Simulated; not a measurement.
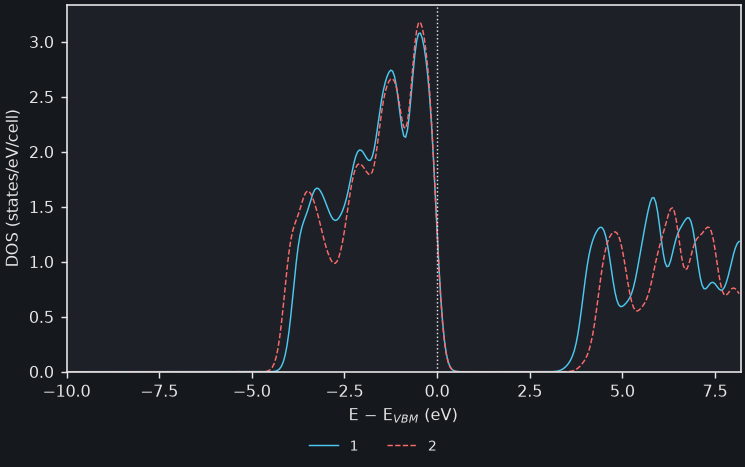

Densities of states of two runs on LiC, space group Immm, 4 atoms in the cell, each from its own valence-band top, built from the levels of each run's k mesh with Gaussians 0.4 eV wide, which blur the band edges.

Base run: DFT with r2SCAN, PAW plane waves, no spin polarisation, 6×6×6 k mesh, 500 eV cutoff.

The second run changes hamiltonian.xc from r2scan to pbe, scf.occupations.method from fermi_dirac to cold and scf.occupations.width from the default to 0.001 eV.

### Which curve is the changed run?

Curve 1. The base run has a gap of 4.01 eV on its mesh; the changed run has a gap of 3.58 eV on its mesh.

On the base run: The atoms aren't at rest in this cell (largest force 3.4 eV/Å), so the relaxed material can differ.

Of two timed runs behind this (inputs of 4 atoms), the shorter needed 1.9 s of wall time and the longer 4.7 s, on one thread of Arm Neoverse V1. The hosts were shared, so the times are rough. The program was a development build.
